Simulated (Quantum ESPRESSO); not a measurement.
**Run report: TaN, single-point calculation (part 2 of 2)**

TaN (P-6m2, 2 atoms in the cell); Kohn-Sham DFT of a periodic cell, LDA, GBRV 1.5 LDA, no spin polarisation (Quantum ESPRESSO 7.5); cutoff 761.92 eV, 10×10×9 k-mesh, fermi-dirac of 0.05 eV. The structure derives from an entry of the Crystallography Open Database. The volume is scaled by 1.04.

Geometry of the input (Å; fractional positions):
```
2.9767  0.0000  0.0000
-1.4883  2.5779  0.0000
0.0000  0.0000  2.9209
Ta 0.0000  0.0000  0.5000
N  0.6667  0.3333  0.0000
```

Log, continued:
```
   -49.5117 -16.1646 -15.9134 -15.6708   3.0801  12.6811  13.8197  14.9926
    17.3332  20.4134  20.8423  22.9767  24.1478  25.0859  31.3329

          k = 0.0000 0.2309 0.3397 (  1061 PWs)   bands (ev):

   -49.4977 -16.4203 -15.8817 -15.6452   3.6209  11.6420  14.1859  14.7934
    17.6641  20.1168  21.3028  22.7400  23.9552  26.2009  31.5157

          k = 0.0000 0.2309 0.4529 (  1063 PWs)   bands (ev):

   -49.4885 -16.5820 -15.8605 -15.6285   4.0017  10.9748  14.4877  14.6255
    17.5859  20.1659  21.9081  22.6838  23.5601  27.8366  30.1262

          k = 0.0000 0.3464 0.0000 (  1074 PWs)   bands (ev):

   -49.5092 -16.2358 -15.7918 -15.7655   3.1236  11.9112  14.6067  15.5354
    16.0942  21.1543  22.0878  23.0416  23.8205  24.5550  31.9240

          k = 0.0000 0.3464 0.1132 (  1068 PWs)   bands (ev):

   -49.5044 -16.2226 -15.8826 -15.7562   3.2269  11.9890  14.1844  15.3590
    16.5025  21.3277  21.5963  23.1125  23.7430  25.4709  31.5798

          k = 0.0000 0.3464 0.2265 (  1074 PWs)   bands (ev):

   -49.4923 -16.1937 -16.1016 -15.7325   3.4732  12.0122  13.7185  14.9086
    17.1634  21.2603  21.2762  23.1166  24.5015  26.4521  31.2607

          k = 0.0000 0.3464 0.3397 (  1067 PWs)   bands (ev):

   -49.4784 -16.3597 -16.1423 -15.7054   3.7261  11.7777  13.6986  14.4067
    17.4935  21.3684  21.6000  23.3196  24.7227  27.4285  31.5410

          k = 0.0000 0.3464 0.4529 (  1063 PWs)   bands (ev):

   -49.4693 -16.5143 -16.1173 -15.6876   3.8748  11.5869  13.7708  14.0906
    17.4958  21.5965  22.1605  23.5448  24.5944  28.6860  31.0672

          k = 0.0000 0.4619 0.0000 (  1064 PWs)   bands (ev):

   -49.4932 -16.4526 -15.8162 -15.7606   3.7055  11.2019  14.1555  15.8209
    15.8663  21.8711  22.1260  23.6623  23.9270  25.4982  31.0781

          k = 0.0000 0.4619 0.1132 (  1064 PWs)   bands (ev):

   -49.4885 -16.4369 -15.8486 -15.8065   3.7364  11.2533  13.9211  15.4981
    16.3730  21.9663  22.0187  23.5107  23.9604  26.3411  30.9427

          k = 0.0000 0.4619 0.2265 (  1076 PWs)   bands (ev):

   -49.4765 -16.3969 -16.0663 -15.7818   3.7853  11.3463  13.7257  14.7899
    17.2599  21.4987  22.3815  23.6468  24.6026  27.4305  30.7963

          k = 0.0000 0.4619 0.3397 (  1074 PWs)   bands (ev):

   -49.4628 -16.3536 -16.3025 -15.7535   3.7918  11.5198  13.5737  14.1105
    17.8853  21.7603  22.8294  24.0045  25.1354  28.1184  31.0692

          k = 0.0000 0.4619 0.4529 (  1067 PWs)   bands (ev):

   -49.4538 -16.4587 -16.3184 -15.7349   3.7696  11.7973  13.2756  13.7163
    18.1215  22.5424  23.1722  24.2858  25.3525  28.7316  31.1553

          k = 0.0000-0.5774 0.0000 (  1066 PWs)   bands (ev):

   -49.4871 -16.5336 -15.8355 -15.7486   3.9418  10.9472  13.9950  15.6840
    15.9172  21.7910  22.8007  23.9348  23.9892  26.1093  29.6527

          k = 0.0000-0.5774 0.1132 (  1062 PWs)   bands (ev):

   -49.4824 -16.5170 -15.8356 -15.8256   3.9401  10.9871  13.8150  15.5352
    16.2623  22.1892  22.2270  23.9983  24.1248  26.8060  29.6523

          k = 0.0000-0.5774 0.2265 (  1070 PWs)   bands (ev):

   -49.4704 -16.4748 -16.0507 -15.8005   3.9041  11.0952  13.7119  14.7370
    17.3279  21.5176  22.9893  24.1839  24.5323  27.9589  29.6936

          k = 0.0000-0.5774 0.3397 (  1080 PWs)   bands (ev):

   -49.4568 -16.4262 -16.2871 -15.7717   3.8132  11.3670  13.5416  14.0018
    18.1847  21.7753  23.6498  24.4222  25.1324  28.4072  30.2962

          k = 0.0000-0.5774 0.4529 (  1076 PWs)   bands (ev):

   -49.4479 -16.4372 -16.3939 -15.7529   3.7291  11.8001  13.1090  13.5839
    18.5695  22.7168  23.9904  24.6543  25.6042  28.5060  30.8590

          k = 0.1000 0.1732 0.0000 (  1083 PWs)   bands (ev):

   -49.5338 -15.8789 -15.8398 -15.6928   2.2941  13.2723  14.9754  15.4305
    15.6568  21.3299  22.3590  22.5638  22.8345  23.4345  31.6628

          k = 0.1000 0.1732 0.1132 (  1079 PWs)   bands (ev):

   -49.5290 -15.9403 -15.8642 -15.6841   2.4838  13.4181  14.2606  15.0265
    16.5664  20.9020  21.4903  22.6461  23.5801  24.0077  31.4719

          k = 0.1000 0.1732 0.2265 (  1075 PWs)   bands (ev):

   -49.5166 -16.1765 -15.8388 -15.6619   2.9802  12.7998  13.8762  14.9991
    17.5009  20.0442  20.9185  22.9596  24.0350  24.6730  31.4809

          k = 0.1000 0.1732 0.3397 (  1065 PWs)   bands (ev):

   -49.5025 -16.4354 -15.8085 -15.6365   3.5901  11.5552  14.3106  14.9308
    17.8430  19.7990  21.2954  22.5615  23.7682  25.7908  31.5017

          k = 0.1000 0.1732 0.4529 (  1061 PWs)   bands (ev):

   -49.4933 -16.5988 -15.7886 -15.6199   4.0335  10.7882  14.4946  14.9647
    17.7230  19.8738  21.9433  22.3687  23.3084  27.5024  29.8434

          k = 0.1000 0.2887 0.0000 (  1068 PWs)   bands (ev):

   -49.5160 -16.1190 -15.8051 -15.7670   2.8900  12.3187  14.8332  15.1982
    16.2276  20.7460  21.9124  23.0267  24.0363  24.2170  31.8750

          k = 0.1000 0.2887 0.1132 (  1074 PWs)   bands (ev):

   -49.5112 -16.1076 -15.8966 -15.7576   3.0195  12.4639  14.1413  15.1805
    16.6665  20.5819  21.8232  23.0889  23.7935  25.1377  31.4659

          k = 0.1000 0.2887 0.2265 (  1070 PWs)   bands (ev):

   -49.4990 -16.1392 -16.0612 -15.7338   3.3406  12.5601  13.3854  14.9118
    17.3115  20.3452  21.7151  23.0123  24.3933  26.0236  31.1763

          k = 0.1000 0.2887 0.3397 (  1068 PWs)   bands (ev):

   -49.4851 -16.3805 -16.0329 -15.7066   3.6964  11.9199  13.5404  14.6483
    17.5043  20.6861  21.9216  22.8586  24.5169  27.0651  31.5540

          k = 0.1000 0.2887 0.4529 (  1063 PWs)   bands (ev):

   -49.4760 -16.5378 -16.0094 -15.6887   3.9248  11.4637  13.5938  14.6815
    17.3479  21.0907  22.0854  23.1710  24.2831  28.4830  30.8070

          k = 0.1000 0.4041 0.0000 (  1072 PWs)   bands (ev):

   -49.4982 -16.3496 -15.8410 -15.7703   3.5260  11.5431  14.3256  15.1653
    16.6031  20.9956  21.4863  23.5410  24.4347  25.5675  31.9374

          k = 0.1000 0.4041 0.1132 (  1068 PWs)   bands (ev):

   -49.4934 -16.3350 -15.8593 -15.8308   3.5801  11.6564  13.9272  15.1142
    16.8429  20.7943  22.1162  23.2748  24.2595  26.3088  31.5607

          k = 0.1000 0.4041 0.2265 (  1071 PWs)   bands (ev):

   -49.4814 -16.2983 -16.0782 -15.8056   3.6935  11.8147  13.4966  14.6654
    17.3861  21.0059  22.3712  23.2810  24.6487  27.2095  31.1004

          k = 0.1000 0.4041 0.3397 (  1072 PWs)   bands (ev):

   -49.4676 -16.3271 -16.2474 -15.7765   3.7822  11.8350  13.2098  14.3652
    17.6917  21.6948  22.4492  23.6161  25.0664  27.9315  31.2554

          k = 0.1000 0.4041 0.4529 (  1066 PWs)   bands (ev):

   -49.4586 -16.4760 -16.2228 -15.7574   3.8174  11.8832  12.8448  14.4105
    17.6859  22.3977  22.6746  23.9730  25.1556  28.8198  31.3668

          k = 0.1000 0.5196 0.0000 (  1072 PWs)   bands (ev):

   -49.4871 -16.4881 -15.8863 -15.7486   3.9483  11.1150  14.0435  14.9733
    16.7061  21.2335  22.0734  23.3360  24.5927  27.0358  30.3247

          k = 0.1000 0.5196 0.1132 (  1070 PWs)   bands (ev):

   -49.4824 -16.4719 -15.8761 -15.8354   3.9452  11.1983  13.7961  14.9672
    16.8333  21.4171  22.3982  23.2659  24.4709  27.5477  30.1991

          k = 0.1000 0.5196 0.2265 (  1069 PWs)   bands (ev):

   -49.4704 -16.4308 -16.0507 -15.8495   3.9102  11.3420  13.6361  14.4186
    17.4975  21.6306  22.8551  23.5588  24.6977  28.3079  30.0045

          k = 0.1000 0.5196 0.3397 (  1067 PWs)   bands (ev):

   -49.4568 -16.3837 -16.2867 -15.8194   3.8276  11.5375  13.1837  14.2065
    18.1227  22.0608  23.3701  24.0983  25.2720  28.4594  30.2806

          k = 0.1000 0.5196 0.4529 (  1071 PWs)   bands (ev):

   -49.4479 -16.4373 -16.3516 -15.7995   3.7522  11.8958  12.5155  14.2525
    18.3731  22.7557  23.8703  24.5424  25.6525  28.5507  30.6752

          k = 0.2000 0.3464 0.0000 (  1075 PWs)   bands (ev):

   -49.5001 -16.2804 -15.8820 -15.7740   3.4618  11.7684  14.4131  14.8502
    16.9972  20.2572  21.1873  23.5753  24.8239  25.7126  32.2113

          k = 0.2000 0.3464 0.1132 (  1071 PWs)   bands (ev):

   -49.4953 -16.2666 -15.8718 -15.8629   3.5238  11.9742  13.7770  14.9100
    17.2239  20.0690  21.9471  23.4264  24.4819  26.3667  31.6502

          k = 0.2000 0.3464 0.2265 (  1068 PWs)   bands (ev):

   -49.4832 -16.2329 -16.0815 -15.8453   3.6608  12.4464  12.8981  14.6087
    17.5639  20.4927  22.6388  23.2264  24.6131  27.1451  31.0391

          k = 0.2000 0.3464 0.3397 (  1072 PWs)   bands (ev):

   -49.4695 -16.3315 -16.1837 -15.8150   3.7829  12.2779  12.7071  14.4791
    17.6349  21.4888  22.6697  23.3547  25.0054  27.8622  31.2273

          k = 0.2000 0.3464 0.4529 (  1067 PWs)   bands (ev):

   -49.4605 -16.4827 -16.1585 -15.7952   3.8436  12.0057  12.5784  14.7571
    17.4432  22.3103  22.5741  23.8316  25.0879  28.8450  31.6156

          k = 0.2000 0.4619 0.0000 (  1075 PWs)   bands (ev):

   -49.4871 -16.3914 -15.9915 -15.7486   3.9586  11.4439  14.1259  14.3336
    17.6690  20.4860  20.6167  23.1787  25.3823  27.7980  31.5249

          k = 0.2000 0.4619 0.1132 (  1069 PWs)   bands (ev):

   -49.4824 -16.3762 -15.9803 -15.8355   3.9532  11.6538  13.5973  14.4152
    17.6814  20.3257  21.7294  23.2024  25.0611  28.1243  31.0999

          k = 0.2000 0.4619 0.2265 (  1067 PWs)   bands (ev):

   -49.4705 -16.3374 -16.0504 -15.9513   3.9200  11.9737  13.1093  14.1132
    17.8637  21.0867  22.9090  23.3788  24.7940  28.4618  30.4229

          k = 0.2000 0.4619 0.3397 (  1071 PWs)   bands (ev):

   -49.4568 -16.3021 -16.2769 -15.9183   3.8511  11.9015  12.7329  14.3168
    18.0510  22.2673  23.0414  24.0870  25.2175  28.3836  30.2503

          k = 0.2000 0.4619 0.4529 (  1067 PWs)   bands (ev):

   -49.4479 -16.4376 -16.2616 -15.8966   3.7904  11.7966  12.3652  14.7934
    18.0380  22.8065  23.5902  24.5658  25.6686  28.5966  30.3267

          k = 0.2000 0.5774 0.0000 (  1068 PWs)   bands (ev):

   -49.4822 -16.4298 -16.0366 -15.7389   4.1581  11.3493  14.0262  14.0865
    17.8375  20.4052  21.3869  22.2068  25.5716  29.5290  30.3862

          k = 0.2000 0.5774 0.1132 (  1075 PWs)   bands (ev):

   -49.4775 -16.4141 -16.0250 -15.8249   4.1232  11.5425  13.6173  14.1154
    17.7602  20.9681  21.6842  22.5573  25.2206  29.7678  30.0988

          k = 0.2000 0.5774 0.2265 (  1072 PWs)   bands (ev):

   -49.4656 -16.3740 -16.0384 -15.9944   4.0194  11.7634  13.4972  13.6460
    17.9803  21.7727  22.5655  23.4249  24.7573  29.1808  30.2871

          k = 0.2000 0.5774 0.3397 (  1071 PWs)   bands (ev):

   -49.4520 -16.3280 -16.2716 -15.9608   3.8775  11.6563  12.8377  14.2602
    18.3187  22.6850  23.1484  24.2833  25.1804  28.3516  30.3259

          k = 0.2000 0.5774 0.4529 (  1070 PWs)   bands (ev):

   -49.4431 -16.4201 -16.2974 -15.9384   3.7732  11.5295  12.4437  14.8050
    18.4728  23.0052  23.9111  24.9025  25.8622  28.1035  30.1126

          k = 0.3000 0.5196 0.0000 (  1079 PWs)   bands (ev):

   -49.4803 -16.3468 -16.1563 -15.7353   4.2404  11.5805  13.6221  14.0377
    18.8019  20.0728  20.3740  21.8770  25.9913  30.1988  31.5506

          k = 0.3000 0.5196 0.1132 (  1079 PWs)   bands (ev):

   -49.4756 -16.3316 -16.1438 -15.8208   4.1926  11.9070  13.2534  13.8619
    18.4673  20.4811  21.2730  22.1911  25.6545  29.9282  31.4198

          k = 0.3000 0.5196 0.2265 (  1065 PWs)   bands (ev):

   -49.4637 -16.2928 -16.1117 -16.0326   4.0629  12.2458  12.9786  13.4889
    18.3297  21.3857  22.7624  23.0736  25.0378  28.9979  31.1830

          k = 0.3000 0.5196 0.3397 (  1065 PWs)   bands (ev):

   -49.4501 -16.2670 -16.2468 -16.0749   3.9020  11.6549  12.8161  14.2361
    18.4280  22.5959  23.2601  24.4969  25.0401  28.0446  30.6711

          k = 0.3000 0.5196 0.4529 (  1065 PWs)   bands (ev):

   -49.4412 -16.4136 -16.2188 -16.0506   3.7902  11.2608  12.5992  15.0125
    18.5116  23.1112  23.6862  25.1450  25.9097  27.8151  30.1444

     the Fermi energy is    19.0337 ev

!    total energy              =    -162.27253992 Ry
     estimated scf accuracy    <          1.3E-10 Ry
     smearing contrib. (-TS)   =      -0.00002798 Ry
     internal energy E=F+TS    =    -162.27251194 Ry

     The total energy is F=E-TS. E is the sum of the following terms:
     one-electron contribution =      -8.97939904 Ry
     hartree contribution      =      15.56893317 Ry
     xc contribution           =     -47.42169849 Ry
     ewald contribution        =    -121.44034758 Ry

     convergence has been achieved in   8 iterations

     Computing stress (Cartesian axis) and pressure

     negative rho (up, down):  9.864E-02 0.000E+00
          total   stress  (Ry/bohr**3)                   (kbar)     P=     -231.38
  -0.00150734  -0.00000000   0.00000000         -221.74       -0.00        0.00
   0.00000000  -0.00150734  -0.00000000            0.00     -221.74       -0.00
   0.00000000   0.00000000  -0.00170389            0.00        0.00     -250.65

=------------------------------------------------------------------------------=
   JOB DONE.
=------------------------------------------------------------------------------=
```

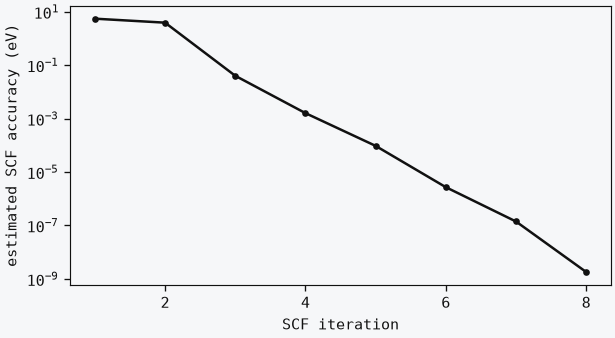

Fig. 1: Convergence of the self-consistent field: estimated SCF accuracy against the iteration. The field takes 8 iterations in all.

Key numbers:

```tsv
quantity	value
outcome	converged
space group (tolerance 0.01 Å)	P-6m2 (187)
electrons treated	18
free energy	−2207.8304 eV
Fermi energy	19.034 eV
gap on the k-point mesh	none (metallic)
pressure	−23.14 GPa
hardware	2 threads of AMD EPYC (Zen 5), 16 GiB of memory available, shared host
wall time	6 s (CPU time 11 s)
peak memory	0.28 GiB
```

Notes:

Notes on the run: negative rho. Spin–orbit coupling is left out, which matters for Ta. The cell is under a tension of 23 GPa at this level, so it is not at its volume of zero pressure.
